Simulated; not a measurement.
## What a change does: single-point calculation on LaRhSi3

System: LaRhSi3 (I4mm, 25 atoms in the cell).
Method of the first run: DFT PBEsol, scalar-relativistic, plane waves, PAW, no spin polarisation.

The structure derives from a Materials Project entry. Text and figures count atoms from 1; the logs count them from 0 in places.

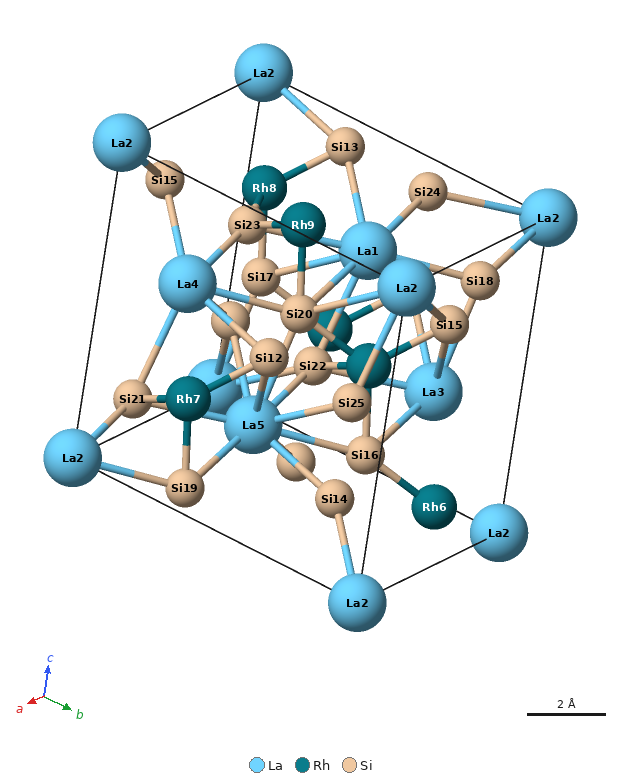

Fig. 1: The structure (ball-and-stick view of the cell of the calculation, seen slightly off an axis; atoms are numbered from 1 in the order of the input). An atom can appear more than once, as a periodic image.

The input, the first run:
```yaml
crystal:
  lattice:
    - [-6.3594752482, -2.1198250827, 4.8931473492]
    - [-2.1198250827, 6.3594752482, -4.8931473492]
    - [2.1198250827, -6.3594752482, -4.8931473492]
  atoms:
    - { symbol: La, position: [0.4, 0.5998409066, 0.7998409066] }
    - { symbol: La, position: [0.0, 0.9998409066, 0.9998409066] }
    - { symbol: La, position: [0.2, 0.7998409066, 0.3998409066] }
    - { symbol: La, position: [0.8, 0.1998409066, 0.5998409066] }
    - { symbol: La, position: [0.6, 0.3998409066, 0.1998409066] }
    - { symbol: Rh, position: [0.4, 0.9461217104, 0.1461217104] }
    - { symbol: Rh, position: [1.0, 0.3461217104, 0.3461217104] }
    - { symbol: Rh, position: [0.2, 0.1461217104, 0.7461217104] }
    - { symbol: Rh, position: [0.8, 0.5461217104, 0.9461217104] }
    - { symbol: Rh, position: [0.6, 0.7461217104, 0.5461217104] }
    - { symbol: Si, position: [0.4, 0.1882657109, 0.3882657109] }
    - { symbol: Si, position: [0.0, 0.5882657109, 0.5882657109] }
    - { symbol: Si, position: [0.2, 0.3882657109, 0.9882657109] }
    - { symbol: Si, position: [0.8, 0.7882657109, 0.1882657109] }
    - { symbol: Si, position: [0.6, 0.9882657109, 0.7882657109] }
    - { symbol: Si, position: [0.5, 0.737886341, 0.237886341] }
    - { symbol: Si, position: [0.1, 0.137886341, 0.437886341] }
    - { symbol: Si, position: [0.3, 0.937886341, 0.837886341] }
    - { symbol: Si, position: [0.9, 0.337886341, 0.037886341] }
    - { symbol: Si, position: [0.7, 0.537886341, 0.637886341] }
    - { symbol: Si, position: [0.7, 0.037886341, 0.137886341] }
    - { symbol: Si, position: [0.3, 0.437886341, 0.337886341] }
    - { symbol: Si, position: [0.5, 0.237886341, 0.737886341] }
    - { symbol: Si, position: [0.1, 0.637886341, 0.937886341] }
    - { symbol: Si, position: [0.9, 0.837886341, 0.537886341] }
basis:
  ecutwfc: 420
  xc_grid: 2
kpoints:
  mp_grid: { grid: [3, 3, 3], shift: [0.0, 0.0, 0.0] }
hamiltonian:
  xc: pbesol
scf:
  occupations: { method: gaussian, width: 0.05 }
output:
  forces: true
  stress: true
  eigenvalues: true
```

Launched with:
```bash
dft run input.yaml --threads 8 --pin off --max-ram 14336MiB --backend cpu --events-out ev --progress --plain --runs-dir out
```

Hardware: 8 threads of AMD EPYC (Zen 3), 24 GiB of memory available, shared host.

Output, shortened to warnings, some set-up lines, iterations and results (the first run):
```
Basis set: ecut = 420 eV, 8569 PW (Γ), exchange–correlation on 120×120×120 points (8 copies of the dense FFT grid, shifted against one another)
Symmetry: 20 space group operations
k-points: 6 of 27 (time reversal used)
Initial density: superposition of atomic densities (neutral atoms: chi_scale 0, normalization atom), corrected by the library's trained network
[...]
SCF iter   1: F=—  HF=-71845.321875 eV  |F-HF|=—  |Δ(HF+E_count)|=         —  Δρ=5.88e-3  dr2=1.98e-1  ethr=1.77e-3  ⟨swp⟩=8.2  Hψ=3389  notcnv=0  defer=12
SCF iter   2: F=—  HF=-71845.290286 eV  |F-HF|=—  |Δ(HF+E_count)|=   3.16e-2  Δρ=2.31e-3  dr2=2.39e-2  ethr=9.89e-5  ⟨swp⟩=3.2  Hψ=1389  notcnv=0  defer=109
SCF iter   3: F=—  HF=-71845.286164 eV  |F-HF|=—  |Δ(HF+E_count)|=   4.12e-3  Δρ=7.08e-4  dr2=2.10e-3  ethr=1.20e-5  ⟨swp⟩=2.0  Hψ=1013  notcnv=0  defer=55
SCF iter   4: F=—  HF=-71845.285895 eV  |F-HF|=—  |Δ(HF+E_count)|=   2.69e-4  Δρ=1.00e-4  dr2=4.34e-5  ethr=1.05e-6  ⟨swp⟩=2.2  Hψ=1032  notcnv=0  defer=55
SCF iter   5: F=—  HF=-71845.286192 eV  |F-HF|=—  |Δ(HF+E_count)|=   2.97e-4  Δρ=2.66e-5  dr2=4.78e-6  ethr=2.17e-8  ⟨swp⟩=2.0  Hψ=1096  notcnv=0  defer=55
SCF iter   6: F=—  HF=-71845.286191 eV  |F-HF|=—  |Δ(HF+E_count)|=   6.55e-7  Δρ=7.09e-6  dr2=1.94e-7  ethr=2.39e-9  ⟨swp⟩=2.0  Hψ=1174  notcnv=0  defer=55
SCF iter   7: F=-71845.286191 eV  HF=-71845.286191 eV  |F-HF|=6.23e-9  |Δ(HF+E_count)|=   1.13e-8  Δρ=1.60e-6  dr2=1.32e-8  ethr=5.00e-11  ⟨swp⟩=14.2  Hψ=3315  notcnv=0
SCF 1 converged in 7 iterations: F = -71845.286191 eV  dr2 = 1.32e-8
SCF converged after 7 iterations
Free energy (F): -71845.286191 eV
Harris-Foulkes:  -71845.286191 eV  (|F-HF|=6.23e-9)
Internal energy: -71845.280069 eV  (E = F + TS)
E sigma→0 (E₀):  -71845.283130 eV
Entropy (-TS):   -0.006123 eV (-0.245 meV/atom)
Fermi energy:    13.222348 eV
--- Per-component energies (eV) ---
  E_band       = -867.463506
  E_kinetic    = 4476.942854
  E_local      = -15206.452482  (includes V_loc(G=0)·N_el)
  E_nonlocal   = 2646.688078
  E_hartree    = 5901.389739
  E_xc         = -2643.234878
  E_vxc        = -2865.606673  (∫ρ·V_xc dr)
  E_paw        = -51746.563617  (= ΣΔE_a)
  E_vpaw       = -1721.807068  (= ΣTr[D̂ρ^β])
  E_aug_tail   = 0.004462  (compensation charges beyond the density's cutoff)
  E_ewald      = -15276.756181
  E_core_change = 2.701956  (= ΣΔE_core)
  E_smearing   = -0.006123  (= −TS)
  E_closure    = 0.000000  (closes the sum)
  Σ components = -71845.286191   (vs F -71845.286191, Δ=0.00e0)
--- Forces (eV/Å), atoms counted from 1 ---
  atom   1  La    -0.00000000    -0.00000000     0.02969276
  atom   2  La    -0.00000000    -0.00000000     0.02969276
  atom   3  La    -0.00000000    -0.00000000     0.02969276
  atom   4  La    -0.00000000    -0.00000000     0.02969276
  atom   5  La    -0.00000000    -0.00000000     0.02969276
  atom   6  Rh    -0.00000000    -0.00000000     0.01152278
  atom   7  Rh    -0.00000000    -0.00000000     0.01152278
  atom   8  Rh    -0.00000000    -0.00000000     0.01152278
  atom   9  Rh    -0.00000000    -0.00000000     0.01152278
  atom  10  Rh    -0.00000000     0.00000000     0.01152278
  atom  11  Si     0.00000000    -0.00000000     0.00841567
  atom  12  Si     0.00000000    -0.00000000     0.00841567
  atom  13  Si     0.00000000    -0.00000000     0.00841567
  atom  14  Si     0.00000000    -0.00000000     0.00841567
  atom  15  Si    -0.00000000    -0.00000000     0.00841567
  atom  16  Si    -0.00000000    -0.00000000    -0.02481714
  atom  17  Si    -0.00000000     0.00000000    -0.02481714
  atom  18  Si     0.00000000    -0.00000000    -0.02481714
  atom  19  Si     0.00000000     0.00000000    -0.02481714
  atom  20  Si    -0.00000000    -0.00000000    -0.02481714
  atom  21  Si    -0.00000000    -0.00000000    -0.02481714
  atom  22  Si    -0.00000000    -0.00000000    -0.02481714
  atom  23  Si    -0.00000000     0.00000000    -0.02481714
  atom  24  Si    -0.00000000    -0.00000000    -0.02481714
  atom  25  Si    -0.00000000    -0.00000000    -0.02481714
  max |Σ_I F_I| component: 1.53e-5 eV/Å
--- Stress (GPa, compression-positive) ---
        0.050083      -0.000000       0.000000
        0.000000       0.050083      -0.000000
        0.000000      -0.000000      -0.131484
  P = ⅓ Tr σ = -0.0104 GPa (-0.104 kbar)
```

The input of the second run differs as follows (lines with − go, lines with + come):
```diff
-  xc: pbesol
+  xc: r2scan
+  initial_density: { chi_scale: 0.0 }
+magnetization:
+  spin_polarized: true
```

What does this change do to the results?

The total energies belong to different methods, so their difference says nothing on which is more stable or more accurate. The pressure goes from −0.01 to 3.07 GPa. The largest force goes from 0.030 to 0.136 eV/Å. With spin allowed, the absolute moment of the cell comes to 0.00 μB. No starting moments were typed, and other magnetic orders weren't tried. The functional changes from PBEsol to r2SCAN. The SCF takes 13 iterations against 7. On the same kind of shared host the second run took about 3.6 times as long. The two runs start from different initial densities, which also moves the count.

Output, shortened to warnings, some set-up lines, iterations and results (the second run):
```
Warning: basis.ecutwfc = 420 eV is below the records' recommended 500 eV, and the density's cutoff is lower with it unless basis.ecutrho_ratio is high enough to keep the records' density cutoff: compare with a run at a higher cutoff
Basis set: ecut = 420 eV, 8569 PW (Γ), exchange–correlation on 120×120×120 points (8 copies of the dense FFT grid, shifted against one another)
Symmetry: 20 space group operations
k-points: 6 of 27 (time reversal used)
Initial density: superposition of atomic densities (chi_scale 0, normalization cell)
[...]
SCF iter   1: F=—  HF=-73008.716642 eV  |F-HF|=—  |Δ(HF+E_count)|=         —  Δρ=3.10e-2 (↑3.10e-2 ↓3.10e-2)  dr2=1.79e1  dr2_τ=1.29e-1  dr2_m=0.00e0  M=0.000 μB ∫|m|=0.000 …
SCF iter   2: F=—  HF=-73007.460972 eV  |F-HF|=—  |Δ(HF+E_count)|=    1.26e0  Δρ=1.39e-2 (↑1.39e-2 ↓1.39e-2)  dr2=3.65e0  dr2_τ=8.14e-2  dr2_m=0.00e0  M=0.000 μB ∫|m|=0.000 …
SCF iter   3: F=—  HF=-73007.253347 eV  |F-HF|=—  |Δ(HF+E_count)|=   2.08e-1  Δρ=9.58e-3 (↑9.58e-3 ↓9.58e-3)  dr2=1.74e0  dr2_τ=8.68e-3  dr2_m=0.00e0  M=0.000 μB ∫|m|=0.000 …
SCF iter   4: F=—  HF=-72997.447871 eV  |F-HF|=—  |Δ(HF+E_count)|=    9.81e0  Δρ=1.93e-2 (↑1.84e-2 ↓1.93e-2)  dr2=9.30e-1  dr2_τ=9.55e-2  dr2_m=1.35e0  M=12.476 μB …
SCF iter   5: F=—  HF=-73005.800989 eV  |F-HF|=—  |Δ(HF+E_count)|=         —  Δρ=1.56e-2 (↑1.49e-2 ↓1.56e-2)  dr2=3.22e-2  dr2_τ=6.60e-2  dr2_m=9.36e-1  M=2.176 μB ∫|m|=2.215 …
SCF iter   6: F=—  HF=-73006.844133 eV  |F-HF|=—  |Δ(HF+E_count)|=    1.04e0  Δρ=7.27e-3 (↑7.27e-3 ↓6.83e-3)  dr2=1.47e-2  dr2_τ=2.74e-3  dr2_m=1.98e-1  M=0.792 μB ∫|m|=0.914 …
SCF iter   7: F=—  HF=-73007.231520 eV  |F-HF|=—  |Δ(HF+E_count)|=   3.87e-1  Δρ=2.35e-3 (↑2.35e-3 ↓1.64e-3)  dr2=1.05e-1  dr2_τ=2.18e-3  dr2_m=1.84e-3  M=0.072 μB ∫|m|=0.215 …
SCF iter   8: F=—  HF=-73007.222562 eV  |F-HF|=—  |Δ(HF+E_count)|=         —  Δρ=2.73e-4 (↑2.73e-4 ↓2.73e-4)  dr2=1.43e-3  dr2_τ=4.98e-5  dr2_m=0.00e0  M=0.000 μB ∫|m|=0.000 …
SCF iter   9: F=—  HF=-73007.222800 eV  |F-HF|=—  |Δ(HF+E_count)|=   2.39e-4  Δρ=2.09e-4 (↑2.09e-4 ↓2.09e-4)  dr2=1.29e-3  dr2_τ=2.78e-5  dr2_m=0.00e0  M=0.000 μB ∫|m|=0.000 …
SCF iter  10: F=—  HF=-73007.222675 eV  |F-HF|=—  |Δ(HF+E_count)|=   1.26e-4  Δρ=8.87e-5 (↑8.87e-5 ↓8.87e-5)  dr2=1.54e-4  dr2_τ=1.66e-6  dr2_m=0.00e0  M=0.000 μB ∫|m|=0.000 …
SCF iter  11: F=—  HF=-73007.222747 eV  |F-HF|=—  |Δ(HF+E_count)|=   7.19e-5  Δρ=1.43e-5 (↑1.43e-5 ↓1.43e-5)  dr2=4.53e-6  dr2_τ=2.65e-8  dr2_m=0.00e0  M=0.000 μB ∫|m|=0.000 …
SCF iter  12: F=—  HF=-73007.223058 eV  |F-HF|=—  |Δ(HF+E_count)|=   3.12e-4  Δρ=2.60e-6 (↑2.60e-6 ↓2.60e-6)  dr2=1.16e-7  dr2_τ=1.63e-9  dr2_m=0.00e0  M=0.000 μB ∫|m|=0.000 …
SCF iter  13: F=-73007.223058 eV  HF=-73007.223058 eV  |F-HF|=1.41e-9  |Δ(HF+E_count)|=   8.70e-8  Δρ=5.91e-7 (↑5.91e-7 ↓5.91e-7)  dr2=6.80e-9  dr2_τ=5.73e-11  dr2_m=0.00e0  …
SCF 1 converged in 13 iterations: F = -73007.223058 eV  dr2 = 6.80e-9
SCF converged after 13 iterations
Magnetization: 0.0000 μB (100.0000 up, 100.0000 down)
Absolute magnetization: 0.0000 μB (∫|ρ↑−ρ↓|)
Spin contamination: 0.0000 ħ² per cell (⟨S²⟩ above its minimum at these occupations)
Per-site moments (μB) at R_I (Å): [(0.0, 1.2871156436007707), (0.0, 1.2871156436007702), (0.0, 1.2871156436007705), (0.0, 1.2871156436007705), (0.0, 1.2871156436007705), (0.0, 0.9774981761912882), (0.0, 0.9774981761912884), (0.0, 0.9774981761912884), (0.0, 0.9774981761912882), (0.0, …
Free energy (F): -73007.223058 eV
Harris-Foulkes:  -73007.223058 eV  (|F-HF|=1.41e-9)
Internal energy: -73007.214504 eV  (E = F + TS)
E sigma→0 (E₀):  -73007.218781 eV
Entropy (-TS):   -0.008554 eV (-0.342 meV/atom)
Fermi energy:    13.433793 eV
--- Per-component energies (eV) ---
  E_band       = -974.353584
  E_kinetic    = 4479.233438
  E_local      = -15184.395350  (includes V_loc(G=0)·N_el)
  E_nonlocal   = 2607.134207
  E_hartree    = 5915.471614
  E_xc         = -2545.073711
  E_vxc        = -3164.762625  (∫ρ·V_xc dr)
  E_paw        = -53000.179481  (= ΣΔE_a)
  E_vpaw       = -1724.206995  (= ΣTr[D̂ρ^β])
  E_aug_tail   = 0.004690  (compensation charges beyond the density's cutoff)
  E_vtau       = 181.693075  (kinetic-family band-sum trace: ∫τ·v_τ [+ j·A + Jᵃ·Aᵃ] dr)
  E_ewald      = -15276.756181
  E_core_change = -2.653730  (= ΣΔE_core)
  E_smearing   = -0.008554  (= −TS)
  E_closure    = 0.000000  (closes the sum)
  Σ components = -73007.223058   (vs F -73007.223058, Δ=0.00e0)
--- Forces (eV/Å), atoms counted from 1 ---
  atom   1  La    -0.00000000    -0.00000000     0.04518487
  atom   2  La    -0.00000000    -0.00000000     0.04518487
  atom   3  La    -0.00000000     0.00000000     0.04518487
  atom   4  La    -0.00000000    -0.00000000     0.04518487
  atom   5  La     0.00000000    -0.00000000     0.04518487
  atom   6  Rh    -0.00000000    -0.00000000     0.02608715
  atom   7  Rh     0.00000000    -0.00000000     0.02608715
  atom   8  Rh     0.00000000    -0.00000000     0.02608715
  atom   9  Rh    -0.00000000    -0.00000000     0.02608715
  atom  10  Rh    -0.00000000    -0.00000000     0.02608715
  atom  11  Si     0.00000000    -0.00000000    -0.13557766
  atom  12  Si     0.00000000    -0.00000000    -0.13557766
[...]
```

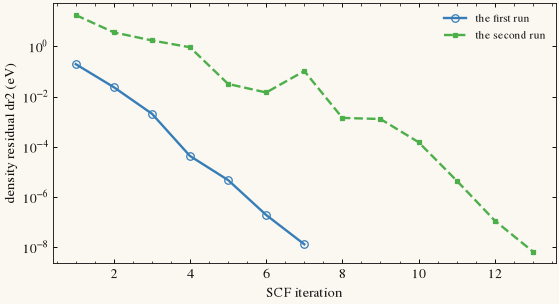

Fig. 2: Convergence of the two runs: density residual dr2 against the SCF iteration. The first run takes 7 iterations in all, and the second run takes 13.

The two runs side by side:

| quantity | the first run | the second run |
| --- | --- | --- |
| outcome | converged | converged |
| free energy per atom (eV) | −2873.8114 | −2920.2889 |
| gap on the mesh (eV) | 0.00 | 0.00 |
| pressure (GPa) | −0.01 | 3.07 |
| largest force (eV/Å) | 0.030 | 0.136 |
| SCF iterations | 7 | 13 |
| irreducible k-points | 6 | 6 |
| plane waves at Γ | 8569 | 8569 |
| net moment of the cell (μB) | – | 0.00 |
| absolute moment of the cell (μB) | – | 0.00 |
| wall time (shared host) | 4.8 s | 17 s |

For the second run: These settings are looser than, or depart from, a standard set-up, so the numbers are not reference values for this system. Warnings: the cutoff is below the recommended one; spin is on but no starting moments are given.
